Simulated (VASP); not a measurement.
## KH: 7 runs along one coordinate

System: KH (2 atoms in the cell).
Method: Kohn-Sham DFT of a periodic cell, PBE, VASP PAW PBE potentials, recommended, no spin polarisation (VASP 6.6.1).

The 7 runs differ only in the geometry, by an even scaling of the cell at fixed fractional positions. The structure derives from an entry of the Crystallography Open Database.

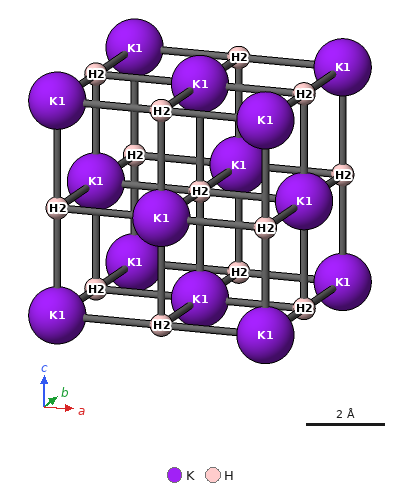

Figure 1. The structure of run 4 (ball-and-stick view of the cell 4 times as large as that of the calculation, set on its symmetry axes, seen slightly off an axis; atoms are numbered from 1 in the order of the input).

**INCAR of run 4**
```
SYSTEM = KH
PREC = Accurate
ENCUT = 520
EDIFF = 1E-7
ISMEAR = -1
SIGMA = 0.05
LREAL = .False.
LASPH = .True.
NELM = 60
ALGO = Normal
ISIF = 2
LWAVE = .False.
LCHARG = .True.
GGA = PE
LELF = .True.
LVHAR = .True.
NBANDS = 12
```

**KPOINTS of run 4**
```
Automatic mesh
0
Gamma
  8 8 8
  0 0 0
```

**POSCAR of run 4**
```
KH
1.0
    0.0000000000      2.8500000000      2.8500000000
    2.8500000000      0.0000000000      2.8500000000
    2.8500000000      2.8500000000      0.0000000000
K H
1 1
Direct
    0.0000000000      0.0000000000      0.0000000000
    0.5000000000      0.5000000000      0.5000000000
```

Command:
```bash
cat potpaw_PBE.64/K_sv/POTCAR potpaw_PBE.64/H/POTCAR > POTCAR
mpirun -np 1 vasp_std > vasp.out
```

Run 5 has the same physical settings and fractional positions; its lattice vectors (Å) are:
```
   0.000000    2.868875    2.868875
   2.868875    0.000000    2.868875
   2.868875    2.868875    0.000000
```

**Results, with one run withheld**

| run | volume per atom (Å³) | free energy per atom, from the lowest run given (meV) | pressure (GPa) | gap on the mesh (eV) |
| --- | --- | --- | --- | --- |
| 1 | 21.760 | 4.16 | 0.92 | 3.44 |
| 2 | 22.223 | 1.82 | 0.57 | 3.44 |
| 3 | 22.686 | 0.46 | 0.25 | 3.44 |
| 4 | 23.149 | 0.00 | −0.04 | 3.43 |
| 5 | 23.612 | ? | ? | ? |
| 6 | 24.075 | 1.38 | −0.54 | 3.42 |
| 7 | 24.538 | 3.10 | −0.75 | 3.41 |

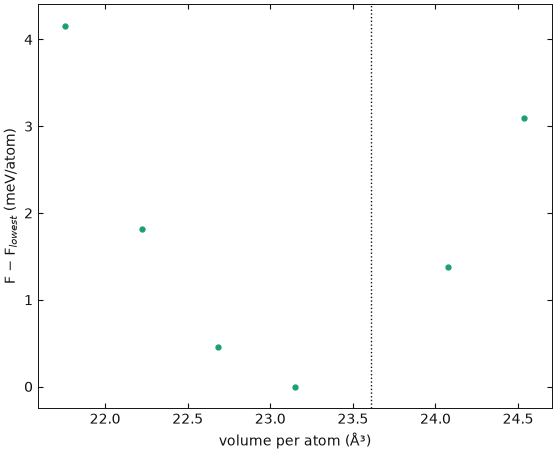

Figure 2. Free energy per atom of the runs given; the dotted line marks run 5.

What should run 5 give?

A cubic polynomial in V^(−2/3) (the Birch–Murnaghan form), fitted to the 6 runs given, misses them by at most 0.01 meV per atom. With x = V^(−2/3) − 0.12351 Å⁻², it reads F = 0.030459 + 150.75 x + 1.4836e+05 x² + 22376 x³ (meV per atom). At run 5 it gives 0.33 meV per atom, and the run itself gives 0.32. The slope of the fit gives a pressure −dF/dV of −0.24 GPa there, and the run prints −0.30 GPa. The two needn't agree exactly: the fit is approximate, and the printed stress carries an error of its own. The fit has its minimum at 23.181 Å³ per atom, where V d²F/dV² gives 13.8 GPa: the bulk modulus at this level, since symmetry fixes the shape and the positions.

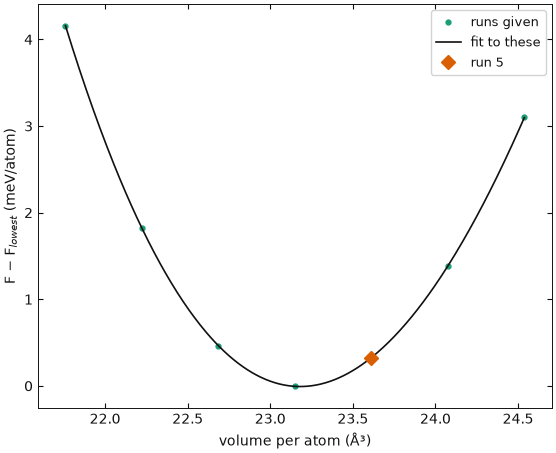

Figure 3. The fit and the withheld run.

**OSZICAR and lines of OUTCAR (run 5)**
```
N       E                     dE             d eps       ncg     rms          rms(c)
DAV:   1     0.499622143029E+02    0.49962E+02   -0.48281E+03   696   0.755E+02
DAV:   2    -0.357806748288E+01   -0.53540E+02   -0.52172E+02   820   0.199E+02
DAV:   3    -0.539711243371E+01   -0.18190E+01   -0.18149E+01   996   0.284E+01
DAV:   4    -0.545476176551E+01   -0.57649E-01   -0.57625E-01   944   0.437E+00
DAV:   5    -0.545561197402E+01   -0.85021E-03   -0.85020E-03  1008   0.461E-01    0.414E+00
DAV:   6    -0.492654802339E+01    0.52906E+00   -0.41766E-01   804   0.245E+00    0.290E+00
DAV:   7    -0.481254572158E+01    0.11400E+00   -0.41574E-01   840   0.229E+00    0.126E+00
DAV:   8    -0.482609597950E+01   -0.13550E-01   -0.32573E-02   820   0.983E-01    0.297E-01
DAV:   9    -0.482956277432E+01   -0.34668E-02   -0.67085E-03   860   0.374E-01    0.232E-01
DAV:  10    -0.482951976413E+01    0.43010E-04   -0.24452E-04   904   0.944E-02    0.625E-02
DAV:  11    -0.482953176847E+01   -0.12004E-04   -0.62250E-05   816   0.315E-02    0.606E-03
DAV:  12    -0.482953793885E+01   -0.61704E-05   -0.11217E-05   840   0.189E-02    0.429E-03
DAV:  13    -0.482953837187E+01   -0.43301E-06   -0.67995E-07   828   0.514E-03    0.355E-03
DAV:  14    -0.482953825225E+01    0.11962E-06   -0.60178E-08  1040   0.175E-03    0.379E-04
DAV:  15    -0.482953825686E+01   -0.46114E-08   -0.61813E-09   480   0.377E-04
   1 F= -.48295383E+01 E0= -.48295383E+01  d E =-.304526E-10
[... from OUTCAR:]
  free energy    TOTEN  =        -4.82953826 eV
  energy without entropy =       -4.82953826  energy(sigma->0) =       -4.82953826
 E-fermi :  -0.5727     XC(G=0):  -7.0535     alpha+bet : -5.9090
  free  energy   TOTEN  =        -4.8295382569 eV
  energy  without entropy=       -4.8295382568  energy(sigma->0) =       -4.82953826
```

Wall time of the runs with 2 atoms in the input: PBE single point, 15 s; PBE equation of state (6 runs), 14 to 16 s each. They ran on one MPI rank of Intel Xeon Platinum 8488C (Sapphire Rapids). The times give a sense of scale, and aren't a controlled comparison. The hosts were shared with other jobs.
